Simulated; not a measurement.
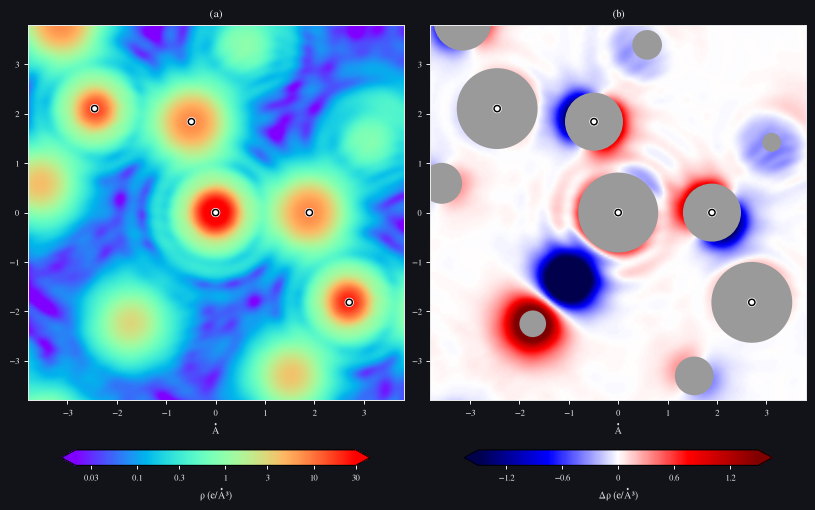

A point defect in ZnO, in a 64-site supercell (relaxed): (a) valence pseudo-density and (b) its difference from the perfect crystal, on a plane through the defect site (centre) and two of its neighbours; periodic copies of the defect may show near the edges. Circles mark nuclei; grey discs cover the cores in (b).

Host space group P4_2/mnm; k mesh 2×2×2, Gaussian smearing of 0.05 eV; spin-polarised. The host cell comes from a database of computed structures, not from a measurement. Periodic copies of the defect are only 8.5 Å apart, so its states may overlap. The defect started at one place with small seeded moments; other sites and spin states weren't tried.

All numbers below come from DFT PBE, scalar-relativistic, plane waves, PAW.

**Which defect is it: a zinc vacancy, an oxygen vacancy or Ge on a zinc site?**

Ge on a zinc site: the site holds an atom whose density differs from that of its host twins. Counted by group (filled d shells left out), the cell holds 2 valence electrons more than the perfect one, and no moment.

Cost: 3 timed runs behind this (inputs of 64 atoms) took 38 s to 19 min of wall time each, on 8 threads of Arm Neoverse N1. Launch command: `dft run input.yaml --threads 8 --pin off --max-ram 16384MiB --backend cpu --events-out ev --progress --plain --runs-dir out`. The machines were shared, so the times are rough. The program was a development build.
